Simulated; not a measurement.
Geometry relaxation, with input and output: BaWO₄ (part 3 of 3)

BaWO₄ (I4₁/a, 12 atoms in the cell); DFT, PBEsol, plane waves, PAW, no spin polarisation; cutoff 420 eV, 6×6×6 k-mesh, Fermi–Dirac smearing of 0.02 eV. The structure derives from a Materials Project entry. The geometry comes from this level: PBE.

Geometry of the input (Å; fractional positions):
```
-2.8445  2.8445  6.4330
2.8445  -2.8445  6.4330
2.8445  2.8445  -6.4330
Ba 0.2500  0.7500  0.5000
Ba 0.5000  0.5000  0.0000
W  0.7500  0.2500  0.5000
W  0.0000  0.0000  0.0000
O  0.1545  0.0440  0.3540
O  0.6899  0.8005  0.6460
O  0.0601  0.4495  0.8540
O  0.5505  0.4045  0.6105
O  0.1995  0.8455  0.8895
O  0.9560  0.3101  0.1105
O  0.7940  0.9399  0.3895
O  0.5955  0.2060  0.1460
```

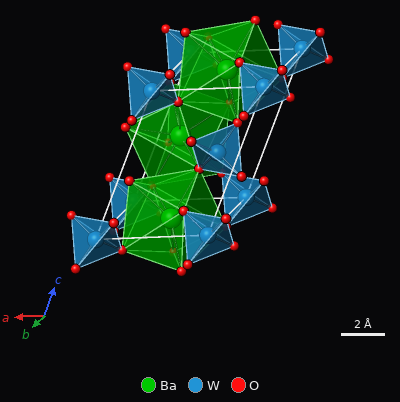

*The geometry at step 6 of the log (polyhedral view of the reduced cell, seen at an oblique angle; polyhedra are completed across the faces of the cell).*

Output, continued:
```
--- Forces (eV/Å), atoms counted from 1 ---
  atom   1  Ba     0.00000000    -0.00000000    -0.00000000
  atom   2  Ba     0.00000000     0.00000000     0.00000000
  atom   3  W      0.00000000    -0.00000000    -0.00000000
  atom   4  W      0.00000000    -0.00000000     0.00000000
  atom   5  O     -0.00009129     0.00139067    -0.00179433
  atom   6  O      0.00009129    -0.00139067    -0.00179433
  atom   7  O     -0.00009129     0.00139067     0.00179433
  atom   8  O      0.00139067     0.00009129    -0.00179433
  atom   9  O     -0.00139067    -0.00009129     0.00179433
  atom  10  O      0.00139067     0.00009129     0.00179433
  atom  11  O     -0.00139067    -0.00009129    -0.00179433
  atom  12  O      0.00009129    -0.00139067     0.00179433
  max |Σ_I F_I| component: 2.60e-18 eV/Å
--- Stress (GPa, compression-positive) ---
        0.001670       0.000000       0.000000
       -0.000000       0.001670       0.000000
        0.000000       0.000000      -0.018514
  P = ⅓ Tr σ = -0.0051 GPa (-0.051 kbar)
--- Relaxed structure (8 steps of the walk, 6 accepted, 2 SCFs on fresh bases) ---
  F+E_penalty+E_count = -36737.00285522 eV   max|allowed force component| = 1.794e-3 eV/Å   (the final SCF, on the basis selected at the relaxed cell)
  cell:  # Å, volume = 197.2568 Å³
    - [-2.8025967482118386, 2.802596748211839, 6.278425836801617]
    - [2.8025967482118386, -2.802596748211839, 6.278425836801617]
    - [2.8025967482118386, 2.802596748211839, -6.278425836801617]
  atoms:
    - { symbol: Ba, position: [0.24999999999999997, 0.7500000000000001, 0.5000000000000001] }
    - { symbol: Ba, position: [0.5, 0.5, 3.2080420487392346e-19] }
    - { symbol: W, position: [0.7500000000000001, 0.24999999999999997, 0.5000000000000001] }
    - { symbol: W, position: [1.1634437657473858e-19, 1.131680973185616e-19, 3.208042048739243e-19] }
    - { symbol: O, position: [0.15174707002910912, 0.048975295168467964, 0.3596691936808586] }
    - { symbol: O, position: [0.6893061014876094, 0.7920778763482507, 0.6403308063191415] }
    - { symbol: O, position: [0.06069389851239071, 0.45792212365174945, 0.8596691936808586] }
    - { symbol: O, position: [0.5420778763482506, 0.40174707002910914, 0.6027717748606412] }
    - { symbol: O, position: [0.20792212365174942, 0.848252929970891, 0.8972282251393588] }
    - { symbol: O, position: [0.951024704831532, 0.31069389851239054, 0.10277177486064121] }
    - { symbol: O, position: [0.7989752951684681, 0.9393061014876094, 0.39722822513935885] }
    - { symbol: O, position: [0.5982529299708907, 0.201024704831532, 0.1403308063191414] }
```

Trajectory as extended XYZ (Å, eV, eV/Å), 10 frames, from step=1 to step=10:
```
12
Lattice="-2.8445 2.8445 6.4330 2.8445 -2.8445 6.4330 2.8445 2.8445 -6.4330" Properties=species:S:1:pos:R:3:forces:R:3 step=1 energy=-36736.88947 pressure_GPa=-3.84
Ba    2.8445    0.0000    3.2165    0.0000   0.0000   0.0000
Ba    0.0000    0.0000    6.4330    0.0000   0.0000   0.0000
W     0.0000    2.8445    3.2165    0.0000   0.0000   0.0000
W     0.0000    0.0000    0.0000    0.0000   0.0000   0.0000
O     0.6926    1.3214   -1.0009   -0.1038  -0.2003   0.1512
O     2.1519    1.5231    5.4321    0.1038   0.2003   0.1512
O     3.5372    1.3214   -2.2156   -0.1038  -0.2003  -0.1512
O     1.3214    2.1519    2.2156   -0.2003   0.1038   0.1512
O     4.3676    0.6926    1.0009    0.2003  -0.1038  -0.1512
O    -1.5231    2.1519    7.4338   -0.2003   0.1038  -0.1512
O     1.5231    0.6926    8.6486    0.2003  -0.1038   0.1512
O    -0.6926    1.5231    4.2174    0.1038   0.2003  -0.1512
12
Lattice="-2.7057 2.7057 6.1271 2.7057 -2.7057 6.1271 2.7057 2.7057 -6.1271" Properties=species:S:1:pos:R:3:forces:R:3 step=2 energy=-36736.60170 pressure_GPa=7.66 accepted=F
Ba    2.7057    0.0000    3.0635    0.0000   0.0000   0.0000
Ba    0.0000    0.0000    6.1271    0.0000   0.0000   0.0000
W     0.0000    2.7057    3.0635    0.0000   0.0000   0.0000
W     0.0000    0.0000    0.0000    0.0000   0.0000   0.0000
O     0.7138    1.2967   -0.9961   -0.0847  -0.3821   0.1491
O     1.9919    1.4090    5.1310    0.0847   0.3821   0.1491
O     3.4195    1.2967   -2.0674   -0.0847  -0.3821  -0.1491
O     1.2967    1.9919    2.0674   -0.3821   0.0847   0.1491
O     4.1146    0.7138    0.9961    0.3821  -0.0847  -0.1491
O    -1.4090    1.9919    7.1232   -0.3821   0.0847  -0.1491
O     1.4090    0.7138    8.1945    0.3821  -0.0847   0.1491
O    -0.7138    1.4090    4.0597    0.0847   0.3821  -0.1491
12
Lattice="-2.8176 2.8176 6.2778 2.8176 -2.8176 6.2778 2.8176 2.8176 -6.2778" Properties=species:S:1:pos:R:3:forces:R:3 step=3 energy=-36737.01220 pressure_GPa=-1.00
Ba    2.8176    0.0000    3.1389    0.0000   0.0000   0.0000
Ba    0.0000    0.0000    6.2778    0.0000   0.0000   0.0000
W     0.0000    2.8176    3.1389    0.0000   0.0000   0.0000
W     0.0000    0.0000    0.0000    0.0000   0.0000   0.0000
O     0.7439    1.2841   -1.0022   -0.0674  -0.0308   0.0716
O     2.0736    1.5335    5.2756    0.0674   0.0308   0.0716
O     3.5615    1.2841   -2.1367   -0.0674  -0.0308  -0.0716
O     1.2841    2.0736    2.1367   -0.0308   0.0674   0.0716
O     4.3511    0.7439    1.0022    0.0308  -0.0674  -0.0716
O    -1.5335    2.0736    7.2799   -0.0308   0.0674  -0.0716
O     1.5335    0.7439    8.4145    0.0308  -0.0674   0.0716
O    -0.7439    1.5335    4.1410    0.0674   0.0308  -0.0716
12
Lattice="-2.8005 2.8005 6.2881 2.8005 -2.8005 6.2881 2.8005 2.8005 -6.2881" Properties=species:S:1:pos:R:3:forces:R:3 step=4 energy=-36737.02693 pressure_GPa=0.04
Ba    2.8005    0.0000    3.1441    0.0000   0.0000   0.0000
Ba    0.0000    0.0000    6.2881    0.0000   0.0000   0.0000
W     0.0000    2.8005    3.1441    0.0000   0.0000   0.0000
W     0.0000    0.0000    0.0000    0.0000   0.0000   0.0000
O     0.7127    1.3035   -0.9960   -0.0270  -0.0759   0.0263
O     2.0879    1.4970    5.2922    0.0270   0.0759   0.0263
O     3.5132    1.3035   -2.1481   -0.0270  -0.0759  -0.0263
O     1.3035    2.0879    2.1481   -0.0759   0.0270   0.0263
O     4.2975    0.7127    0.9960    0.0759  -0.0270  -0.0263
O    -1.4970    2.0879    7.2841   -0.0759   0.0270  -0.0263
O     1.4970    0.7127    8.4363    0.0759  -0.0270   0.0263
O    -0.7127    1.4970    4.1400    0.0270   0.0759  -0.0263
12
Lattice="-2.8047 2.8047 6.2937 2.8047 -2.8047 6.2937 2.8047 2.8047 -6.2937" Properties=species:S:1:pos:R:3:forces:R:3 step=5 energy=-36737.01943 pressure_GPa=0.93 accepted=F
Ba    2.8047    0.0000    3.1468    0.0000   0.0000   0.0000
Ba    0.0000    0.0000    6.2937    0.0000   0.0000   0.0000
W     0.0000    2.8047    3.1468    0.0000   0.0000   0.0000
W     0.0000    0.0000    0.0000    0.0000   0.0000   0.0000
O     0.7122    1.2939   -0.9964    0.1158   0.2196  -0.1536
O     2.0925    1.5109    5.2973   -0.1158  -0.2196  -0.1536
O     3.5170    1.2939   -2.1504    0.1158   0.2196   0.1536
O     1.2939    2.0925    2.1504    0.2196  -0.1158  -0.1536
O     4.3156    0.7122    0.9964   -0.2196   0.1158   0.1536
O    -1.5109    2.0925    7.2901    0.2196  -0.1158   0.1536
O     1.5109    0.7122    8.4441   -0.2196   0.1158  -0.1536
O    -0.7122    1.5109    4.1432   -0.1158  -0.2196   0.1536
12
Lattice="-2.8039 2.8039 6.2943 2.8039 -2.8039 6.2943 2.8039 2.8039 -6.2943" Properties=species:S:1:pos:R:3:forces:R:3 step=6 energy=-36737.02653 pressure_GPa=0.02
Ba    2.8039    0.0000    3.1471    0.0000   0.0000   0.0000
Ba    0.0000    0.0000    6.2943    0.0000   0.0000   0.0000
W     0.0000    2.8039    3.1471    0.0000   0.0000   0.0000
W     0.0000    0.0000    0.0000    0.0000   0.0000   0.0000
O     0.7147    1.2994   -0.9978    0.0008  -0.0050  -0.0010
O     2.0892    1.5045    5.2965   -0.0008   0.0050  -0.0010
O     3.5186    1.2994   -2.1494    0.0008  -0.0050   0.0010
O     1.2994    2.0892    2.1494   -0.0050  -0.0008  -0.0010
O     4.3084    0.7147    0.9978    0.0050   0.0008   0.0010
O    -1.5045    2.0892    7.2920   -0.0050  -0.0008   0.0010
O     1.5045    0.7147    8.4436    0.0050   0.0008  -0.0010
O    -0.7147    1.5045    4.1449   -0.0008   0.0050   0.0010
12
Lattice="-2.8048 2.8048 6.2910 2.8048 -2.8048 6.2910 2.8048 2.8048 -6.2910" Properties=species:S:1:pos:R:3:forces:R:3 step=7 energy=-36737.02651 pressure_GPa=0.00
Ba    2.8048    0.0000    3.1455    0.0000   0.0000   0.0000
Ba    0.0000    0.0000    6.2910    0.0000   0.0000   0.0000
W     0.0000    2.8048    3.1455    0.0000   0.0000   0.0000
W     0.0000    0.0000    0.0000    0.0000   0.0000   0.0000
O     0.7170    1.2980   -0.9980   -0.0001  -0.0001  -0.0006
O     2.0878    1.5068    5.2930    0.0001   0.0001  -0.0006
O     3.5218    1.2980   -2.1475   -0.0001  -0.0001   0.0006
O     1.2980    2.0878    2.1475   -0.0001   0.0001  -0.0006
O     4.3116    0.7170    0.9980    0.0001  -0.0001   0.0006
O    -1.5068    2.0878    7.2890   -0.0001   0.0001   0.0006
O     1.5068    0.7170    8.4385    0.0001  -0.0001  -0.0006
O    -0.7170    1.5068    4.1435    0.0001   0.0001   0.0006
12
Lattice="-2.8048 2.8048 6.2910 2.8048 -2.8048 6.2910 2.8048 2.8048 -6.2910" Properties=species:S:1:pos:R:3:forces:R:3 step=8 energy=-36737.00224 pressure_GPa=-0.23
Ba    2.8048    0.0000    3.1455    0.0000   0.0000   0.0000
Ba    0.0000    0.0000    6.2910    0.0000   0.0000   0.0000
W     0.0000    2.8048    3.1455    0.0000   0.0000   0.0000
W     0.0000    0.0000    0.0000    0.0000   0.0000   0.0000
O     0.7170    1.2980   -0.9980   -0.0003   0.0000  -0.0005
O     2.0878    1.5068    5.2930    0.0003   0.0000  -0.0005
O     3.5218    1.2980   -2.1475   -0.0003   0.0000   0.0005
O     1.2980    2.0878    2.1475    0.0000   0.0003  -0.0005
O     4.3116    0.7170    0.9980    0.0000  -0.0003   0.0005
O    -1.5068    2.0878    7.2890    0.0000   0.0003   0.0005
O     1.5068    0.7170    8.4385    0.0000  -0.0003  -0.0005
O    -0.7170    1.5068    4.1435    0.0003   0.0000   0.0005
12
Lattice="-2.8026 2.8026 6.2784 2.8026 -2.8026 6.2784 2.8026 2.8026 -6.2784" Properties=species:S:1:pos:R:3:forces:R:3 step=9 energy=-36737.00501 pressure_GPa=0.01
Ba    2.8026    0.0000    3.1392    0.0000   0.0000   0.0000
Ba    0.0000    0.0000    6.2784    0.0000   0.0000   0.0000
W     0.0000    2.8026    3.1392    0.0000   0.0000   0.0000
W     0.0000    0.0000    0.0000    0.0000   0.0000   0.0000
O     0.7200    1.2960   -0.9979   -0.0001   0.0014  -0.0018
O     2.0826    1.5066    5.2805    0.0001  -0.0014  -0.0018
O     3.5226    1.2960   -2.1413   -0.0001   0.0014   0.0018
O     1.2960    2.0826    2.1413    0.0014   0.0001  -0.0018
O     4.3092    0.7200    0.9979   -0.0014  -0.0001   0.0018
O    -1.5066    2.0826    7.2764    0.0014   0.0001   0.0018
O     1.5066    0.7200    8.4197   -0.0014  -0.0001  -0.0018
O    -0.7200    1.5066    4.1371    0.0001  -0.0014   0.0018
12
Lattice="-2.8026 2.8026 6.2784 2.8026 -2.8026 6.2784 2.8026 2.8026 -6.2784" Properties=species:S:1:pos:R:3:forces:R:3 step=10 energy=-36737.00285 pressure_GPa=-0.01
Ba    2.8026    0.0000    3.1392    0.0000   0.0000   0.0000
Ba    0.0000    0.0000    6.2784    0.0000   0.0000   0.0000
W     0.0000    2.8026    3.1392    0.0000   0.0000   0.0000
W     0.0000    0.0000    0.0000    0.0000   0.0000   0.0000
O     0.7200    1.2960   -0.9979   -0.0001   0.0014  -0.0018
O     2.0826    1.5066    5.2805    0.0001  -0.0014  -0.0018
O     3.5226    1.2960   -2.1413   -0.0001   0.0014   0.0018
O     1.2960    2.0826    2.1413    0.0014   0.0001  -0.0018
O     4.3092    0.7200    0.9979   -0.0014  -0.0001   0.0018
O    -1.5066    2.0826    7.2764    0.0014   0.0001   0.0018
O     1.5066    0.7200    8.4197   -0.0014  -0.0001  -0.0018
O    -0.7200    1.5066    4.1371    0.0001  -0.0014   0.0018
```

Results in brief:

- outcome: converged
- space group (tolerance 0.01 Å): I4₁/a (88)
- electrons treated: 96
- free energy: −36737.0029 eV
- Fermi energy: 8.457 eV
- pressure: −0.01 GPa
- final volume: 197.26 Å³
- largest force (length of the vector) at the end: 0.002 eV/Å
- final cell: a = 7.425 Å, b = 7.425 Å, c = 7.425 Å, α = 135.65°, β = 135.65°, γ = 64.53°
- wall time: 30 s (CPU time 3.7 min)
- peak memory: 1.1 GiB

Notes:

Spin–orbit coupling is left out, which matters for W.

Hardware used: 8 threads of Arm Neoverse V2. The host was shared with other jobs. The program was a development build.
